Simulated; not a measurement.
## Run report: Mo, geometry relaxation (part 3 of 3)

Continued. System: Mo (slab, 10 atoms in the cell). Method: DFT RPBE, scalar-relativistic, plane waves, PAW, no spin polarisation; cutoff 420 eV, 7×7×1 k-mesh, Gaussian smearing of 0.1 eV. The structure derives from an entry of the Crystallography Open Database. The input holds or restrains some coordinates.

Geometry of the input (Å; fractional positions):
```
4.4897  0.0000  0.0000
0.0000  4.4897  0.0000
0.0000  0.0000  23.3494
Mo 0.0000  0.5000  0.3640
Mo 0.5000  0.0000  0.3640
Mo 0.0000  0.0000  0.4320
Mo 0.5000  0.5000  0.4320
Mo 0.0000  0.5000  0.5000
Mo 0.5000  0.0000  0.5000
Mo 0.0000  0.0000  0.5680
Mo 0.5000  0.5000  0.5680
Mo 0.0000  0.5000  0.6360
Mo 0.5000  0.0000  0.6360
```

**Output, continued**
```
  k-point 0: bands = ["-56.6446", "-56.5150", "-56.4320", "-56.3618", "-56.3582", "-56.3017", "-56.2223", "-56.1968", "-56.0525", "-56.0036", "-31.1966", "-31.1966", "-30.8928", "-30.8928", "-30.8692", "-30.8148", "-30.8148", "-30.6723", "-30.6634", "-30.5616", "-30.5616", "-30.5412", "-30.5054", "-30.5054", "-30.4637", "-30.3785", "-30.3479", "-30.3034", "-30.3034", "-30.2370", "-30.2005", "-30.0781", "-30.0781", "-29.9960", "-29.9960", "-29.9870", "-29.8208", "-29.8208", "-29.7758", "-29.7758", "-1.8656", "-0.3741", "-0.2945", "-0.0733", "0.0279", "0.1365", "0.6046", "1.1181", "1.2056", "1.3423", "1.4182", "1.4182", "1.7961", "1.9185", "1.9185", "2.3900", "2.4193", "2.6641", "2.6641", "3.3704", "3.3704", "3.4599", "3.8041", "3.8041", "3.9074", "3.9074", "4.2435", "4.4952", "4.4992", "4.4992", "4.5477", "4.5943", "5.7873", "5.8636", "5.8636", "5.8947", "5.9400", "6.0663", "6.3251", "6.3251", "6.4614", "6.5364", "6.6731", "6.8433"]
  k-point 1: bands = ["-56.6357", "-56.5172", "-56.4251", "-56.3636", "-56.3567", "-56.3039", "-56.2239", "-56.2003", "-56.0541", "-56.0087", "-31.1781", "-31.1521", "-30.9311", "-30.8977", "-30.8768", "-30.8411", "-30.8342", "-30.6579", "-30.6479", "-30.6090", "-30.6050", "-30.5784", "-30.4954", "-30.4584", "-30.3830", "-30.3751", "-30.3576", "-30.3163", "-30.3134", "-30.2371", "-30.1153", "-30.0741", "-30.0694", "-30.0599", "-30.0002", "-29.9615", "-29.8269", "-29.8188", "-29.8018", "-29.7784", "-1.6641", "-0.2129", "-0.1589", "0.0558", "0.1160", "0.2629", "0.7145", "1.1902", "1.2082", "1.2564", "1.4715", "1.5373", "1.7149", "1.9249", "2.0679", "2.3182", "2.5670", "2.6046", "2.7710", "3.0770", "3.1384", "3.2292", "3.5727", "3.6661", "3.8498", "3.8803", "4.0136", "4.3007", "4.4478", "4.6138", "4.9697", "5.1206", "5.3520", "5.6216", "5.6740", "5.7405", "5.8562", "5.8633", "6.1228", "6.1991", "6.3392", "6.3844", "6.5018", "6.5902"]
  k-point 2: bands = ["-56.6115", "-56.5266", "-56.4072", "-56.3681", "-56.3521", "-56.3118", "-56.2265", "-56.2092", "-56.0557", "-56.0221", "-31.1261", "-31.0385", "-30.9745", "-30.9506", "-30.8881", "-30.8852", "-30.8316", "-30.7732", "-30.6487", "-30.6251", "-30.6049", "-30.5991", "-30.4673", "-30.4599", "-30.3873", "-30.3413", "-30.3376", "-30.3157", "-30.2501", "-30.1592", "-30.1347", "-30.0779", "-30.0628", "-30.0308", "-30.0117", "-29.9854", "-29.8493", "-29.8373", "-29.8131", "-29.7852", "-1.1020", "0.2248", "0.2595", "0.2857", "0.4141", "0.6200", "1.0248", "1.1616", "1.2774", "1.4800", "1.5177", "1.6195", "1.7700", "1.9439", "2.1814", "2.3450", "2.4179", "2.5068", "2.6127", "2.7112", "2.8301", "2.8752", "2.9574", "3.1557", "3.3853", "3.8484", "4.0245", "4.2268", "4.4616", "4.8034", "4.8561", "4.8928", "4.9949", "5.1963", "5.1993", "5.4551", "5.5617", "5.7220", "5.9120", "6.0391", "6.1628", "6.1943", "6.5276", "6.5758"]
  k-point 9: bands = ["-56.5411", "-56.5330", "-56.3806", "-56.3800", "-56.3261", "-56.3205", "-56.2393", "-56.2376", "-56.0706", "-56.0670", "-31.1879", "-31.1857", "-31.1264", "-31.1244", "-30.8937", "-30.8675", "-30.7366", "-30.7236", "-30.5846", "-30.5301", "-30.5091", "-30.4999", "-30.3951", "-30.3914", "-30.3634", "-30.3563", "-30.3314", "-30.2930", "-30.1912", "-30.1478", "-30.1104", "-30.0846", "-30.0648", "-30.0165", "-30.0153", "-30.0051", "-29.9236", "-29.8955", "-29.8358", "-29.8317", "-0.2270", "-0.1520", "-0.1253", "-0.0417", "0.5489", "0.7198", "1.1714", "1.2650", "1.4925", "1.5896", "1.6397", "1.6897", "1.7491", "1.8509", "1.9639", "2.1762", "2.3172", "2.7984", "2.7991", "2.8529", "3.0528", "3.1577", "3.5326", "3.6874", "3.7123", "3.9056", "4.3610", "4.3832", "4.5086", "4.6211", "4.8327", "4.9014", "4.9542", "5.2664", "5.5891", "5.6319", "5.7578", "5.9505", "6.0232", "6.1630", "6.2237", "6.2668", "6.2948", "6.5005"]
--- Relaxed structure (6 steps of the walk, 6 accepted, 0 SCFs on fresh bases) ---
  F+E_penalty+E_count = -49622.23025412 eV   max|allowed force component| = 5.882e-3 eV/Å
  atoms:
    - { symbol: Mo, position: [0.0, 0.5, 0.3640349560000001] }
    - { symbol: Mo, position: [0.5, 0.0, 0.3640349560000001] }
    - { symbol: Mo, position: [0.0, 0.0, 0.432017478] }
    - { symbol: Mo, position: [0.5, 0.5, 0.432017478] }
    - { symbol: Mo, position: [1.9100276148112382e-34, 0.5, 0.49806243275090795] }
    - { symbol: Mo, position: [0.5, 2.0065867474384978e-35, 0.49806243275090795] }
    - { symbol: Mo, position: [2.352607760671107e-34, -2.1615840536080686e-35, 0.5691424557727252] }
    - { symbol: Mo, position: [0.5, 0.5, 0.5691424557727252] }
    - { symbol: Mo, position: [1.457812501270558e-34, 0.5, 0.6279670859882331] }
    - { symbol: Mo, position: [0.5, 3.6864224170060085e-36, 0.6279670859882331] }
```

**Trajectory as extended XYZ (Å, eV, eV/Å), 6 frames, from step=1 to step=6**
```
10
Lattice="4.4897 0.0000 0.0000 0.0000 4.4897 0.0000 0.0000 0.0000 23.3494" Properties=species:S:1:pos:R:3:forces:R:3 step=1 energy=-49621.86130
Mo    0.0000    2.2449    8.5000    0.0000   0.0000   1.4179
Mo    2.2449    0.0000    8.5000    0.0000   0.0000   1.4179
Mo    0.0000    0.0000   10.0874    0.0000   0.0000  -1.2753
Mo    2.2449    2.2449   10.0874    0.0000   0.0000  -1.2753
Mo    0.0000    2.2449   11.6747    0.0000   0.0000   0.0000
Mo    2.2449    0.0000   11.6747    0.0000   0.0000   0.0000
Mo    0.0000    0.0000   13.2621    0.0000   0.0000   1.2753
Mo    2.2449    2.2449   13.2621    0.0000   0.0000   1.2753
Mo    0.0000    2.2449   14.8494    0.0000   0.0000  -1.4179
Mo    2.2449    0.0000   14.8494    0.0000   0.0000  -1.4179
10
Lattice="4.4897 0.0000 0.0000 0.0000 4.4897 0.0000 0.0000 0.0000 23.3494" Properties=species:S:1:pos:R:3:forces:R:3 step=2 energy=-49622.10699
Mo    0.0000    2.2449    8.5000    0.0000   0.0000   1.2707
Mo    2.2449    0.0000    8.5000    0.0000   0.0000   1.2707
Mo    0.0000    0.0000   10.0874    0.0000   0.0000  -0.6002
Mo    2.2449    2.2449   10.0874    0.0000   0.0000  -0.6002
Mo    0.0000    2.2449   11.7013    0.0000   0.0000  -0.7161
Mo    2.2449    0.0000   11.7013    0.0000   0.0000  -0.7161
Mo    0.0000    0.0000   13.3574    0.0000   0.0000  -0.9060
Mo    2.2449    2.2449   13.3574    0.0000   0.0000  -0.9060
Mo    0.0000    2.2449   14.6546    0.0000   0.0000   0.9549
Mo    2.2449    0.0000   14.6546    0.0000   0.0000   0.9549
10
Lattice="4.4897 0.0000 0.0000 0.0000 4.4897 0.0000 0.0000 0.0000 23.3494" Properties=species:S:1:pos:R:3:forces:R:3 step=3 energy=-49622.21481
Mo    0.0000    2.2449    8.5000    0.0000   0.0000   1.0316
Mo    2.2449    0.0000    8.5000    0.0000   0.0000   1.0316
Mo    0.0000    0.0000   10.0874    0.0000   0.0000  -1.3597
Mo    2.2449    2.2449   10.0874    0.0000   0.0000  -1.3597
Mo    0.0000    2.2449   11.6094    0.0000   0.0000  -0.0048
Mo    2.2449    0.0000   11.6094    0.0000   0.0000  -0.0048
Mo    0.0000    0.0000   13.2410    0.0000   0.0000   0.3203
Mo    2.2449    2.2449   13.2410    0.0000   0.0000   0.3203
Mo    0.0000    2.2449   14.6214    0.0000   0.0000   0.0117
Mo    2.2449    0.0000   14.6214    0.0000   0.0000   0.0117
10
Lattice="4.4897 0.0000 0.0000 0.0000 4.4897 0.0000 0.0000 0.0000 23.3494" Properties=species:S:1:pos:R:3:forces:R:3 step=4 energy=-49622.22862
Mo    0.0000    2.2449    8.5000    0.0000   0.0000   1.1088
Mo    2.2449    0.0000    8.5000    0.0000   0.0000   1.1088
Mo    0.0000    0.0000   10.0874    0.0000   0.0000  -1.0351
Mo    2.2449    2.2449   10.0874    0.0000   0.0000  -1.0351
Mo    0.0000    2.2449   11.6344    0.0000   0.0000   0.0205
Mo    2.2449    0.0000   11.6344    0.0000   0.0000   0.0205
Mo    0.0000    0.0000   13.2995    0.0000   0.0000   0.0061
Mo    2.2449    2.2449   13.2995    0.0000   0.0000   0.0061
Mo    0.0000    2.2449   14.6804    0.0000   0.0000  -0.1004
Mo    2.2449    0.0000   14.6804    0.0000   0.0000  -0.1004
10
Lattice="4.4897 0.0000 0.0000 0.0000 4.4897 0.0000 0.0000 0.0000 23.3494" Properties=species:S:1:pos:R:3:forces:R:3 step=5 energy=-49622.23025
Mo    0.0000    2.2449    8.5000    0.0000   0.0000   1.0907
Mo    2.2449    0.0000    8.5000    0.0000   0.0000   1.0907
Mo    0.0000    0.0000   10.0874    0.0000   0.0000  -1.0875
Mo    2.2449    2.2449   10.0874    0.0000   0.0000  -1.0875
Mo    0.0000    2.2449   11.6295    0.0000   0.0000  -0.0009
Mo    2.2449    0.0000   11.6295    0.0000   0.0000  -0.0009
Mo    0.0000    0.0000   13.2891    0.0000   0.0000  -0.0059
Mo    2.2449    2.2449   13.2891    0.0000   0.0000  -0.0059
Mo    0.0000    2.2449   14.6627    0.0000   0.0000   0.0037
Mo    2.2449    0.0000   14.6627    0.0000   0.0000   0.0037
10
Lattice="4.4897 0.0000 0.0000 0.0000 4.4897 0.0000 0.0000 0.0000 23.3494" Properties=species:S:1:pos:R:3:forces:R:3 step=6 energy=-49622.23025
Mo    0.0000    2.2449    8.5000    0.0000   0.0000   1.0906
Mo    2.2449    0.0000    8.5000    0.0000   0.0000   1.0906
Mo    0.0000    0.0000   10.0874    0.0000   0.0000  -1.0876
Mo    2.2449    2.2449   10.0874    0.0000   0.0000  -1.0876
Mo    0.0000    2.2449   11.6295    0.0000   0.0000  -0.0008
Mo    2.2449    0.0000   11.6295    0.0000   0.0000  -0.0008
Mo    0.0000    0.0000   13.2891    0.0000   0.0000  -0.0059
Mo    2.2449    2.2449   13.2891    0.0000   0.0000  -0.0059
Mo    0.0000    2.2449   14.6627    0.0000   0.0000   0.0036
Mo    2.2449    0.0000   14.6627    0.0000   0.0000   0.0036
```

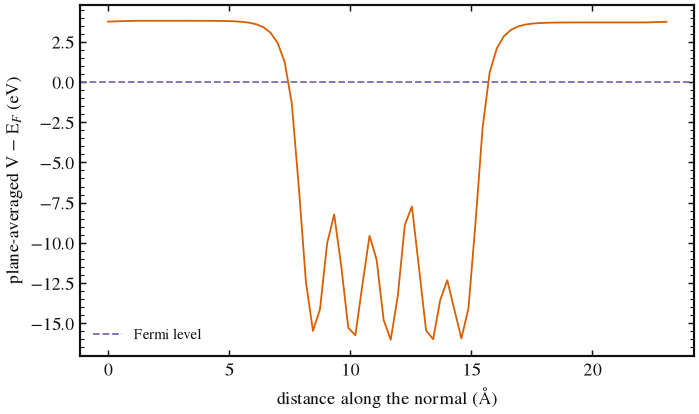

Plane average of the electrostatic potential energy of an electron across the cell, from the Fermi level. The vacuum level lies 3.70 eV above the Fermi level on the upper side and 3.80 eV on the lower.

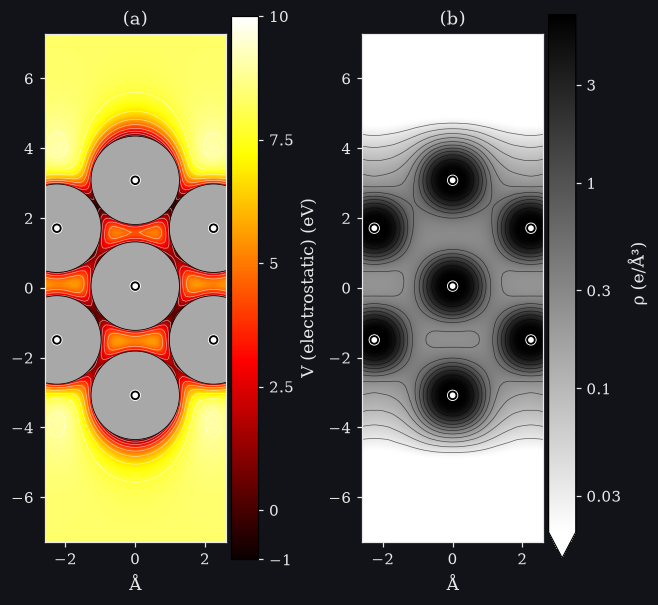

(a) electrostatic potential (local pseudopotential plus Hartree) felt by an electron; (b) valence pseudo-density on the (010) plane of the calculation cell, a cut from vacuum to vacuum. Circles mark the nuclei in the plane (Mo). Grey discs, where drawn, cover atomic cores. The section cuts through Mo sites. Mo–Mo (2.63 Å): the density is about 0.46 e/Å³ at the midpoint. Mo–Mo (2.75 Å): ρ at the midpoint is about 0.38 e/Å³. Mo–Mo (2.79 Å): the density is about 0.33 e/Å³ at the midpoint. Mo–Mo (3.03 Å): the density is about 0.28 e/Å³ at the midpoint. The density dies away to nearly zero in the vacuum. In a PAW calculation such maps are meaningful between the atoms, not at the nuclei.

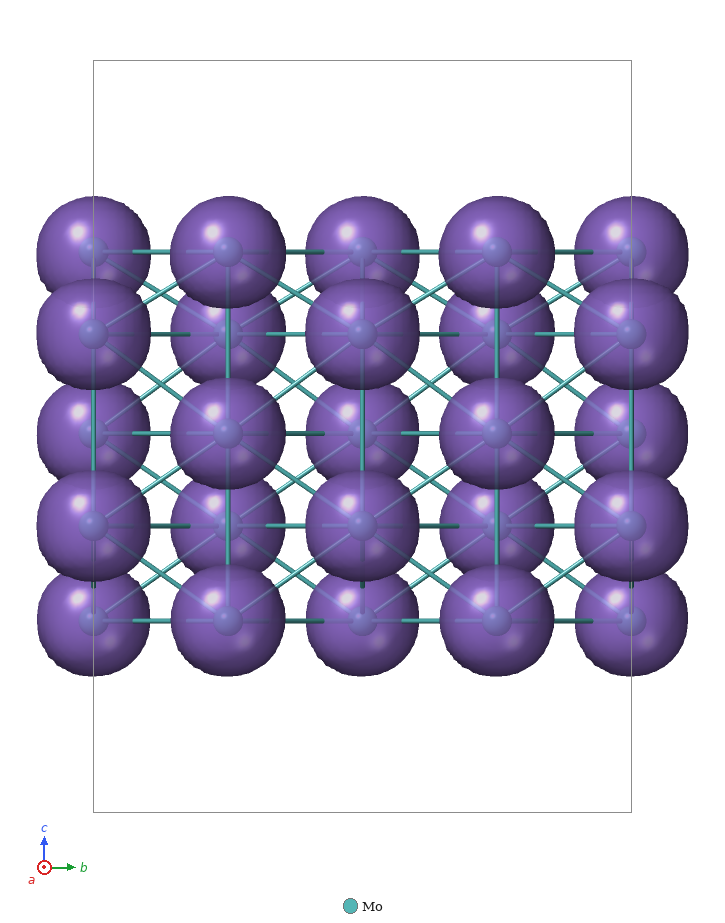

Isosurface of the valence charge density (pseudo) at 0.8 e/Å³ (purple), seen along the a axis. Sticks mark near contacts. At this value the density breaks into separate islands; it holds about 70 % of the electrons treated as valence (semicore included). It is pinched off along the Mo–Mo (2.63 Å), Mo–Mo (2.72 Å), Mo–Mo (2.79 Å) and Mo–Mo (3.03 Å) contacts. On the grid the lowest density along these lines, outside the cores, is 0.46 e/Å³ (Mo–Mo, 2.63 Å), 0.38 e/Å³ (Mo–Mo, 2.72 Å), 0.33 e/Å³ (Mo–Mo, 2.79 Å) and 0.28 e/Å³ (Mo–Mo, 3.03 Å).

**Key numbers**

| quantity | value |
| --- | --- |
| outcome | converged under the restraints of the input |
| electrons treated | 140 |
| free energy | −49622.2303 eV |
| work function, top face | 3.70 eV |
| work function, bottom face | 3.80 eV |
| Fermi energy | 4.586 eV |
| gap on the k-point mesh | none (metallic) |
| final volume | 470.67 Å³ |
| work function (upper face) | 3.70 eV |
| largest force (length of the vector) at the end, held atoms and coordinates included | 1.091 eV/Å |
| wall time | 1.7 min (CPU time 3.3 min) |
| peak memory | 0.96 GiB |

**Notes**

Warnings of the run: the exchange-correlation potential is rough where the density is thin.
